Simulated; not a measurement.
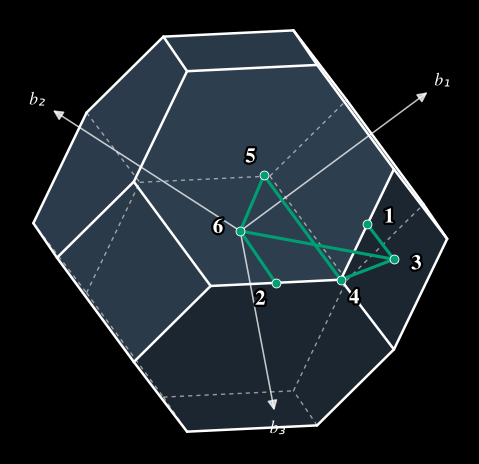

The first Brillouin zone of a face-centred cubic lattice (cF; extended symbol cF2) is drawn with its special points numbered. Crystal: CaAu5, coordinates from a relaxation in a fixed cell with DFT PBE, scalar-relativistic, plane waves, PAW. Symmetry computed with spglib at a tolerance of 0.002 Å; standard conventional cell.

a = 7.620 Å, b = 7.620 Å, c = 7.620 Å, α = 90.00°, β = 90.00°, γ = 90.00°.

Labels and path follow the convention of Hinuma et al. (2017), as computed by seekpath; the arrows show the directions of the reciprocal primitive vectors b₁, b₂, b₃, in which coordinates are given.

> Give the label and coordinates of each numbered point.

```csv
no.,label,coordinates
1,U,"(5/8, 1/4, 5/8)"
2,K,"(3/8, 3/8, 3/4)"
3,X,"(1/2, 0, 1/2)"
4,W,"(1/2, 1/4, 3/4)"
5,L,"(1/2, 1/2, 1/2)"
6,Γ,"(0, 0, 0)"
```

The PBE relaxation behind this (6 atoms in its input) needed 35 s on one thread of Arm Neoverse V2. Command: `dft run input.yaml --threads 1 --pin off --max-ram 2560MiB --backend cpu --events-out ev --progress --plain --runs-dir out`. The host was shared, and the program was a development build.
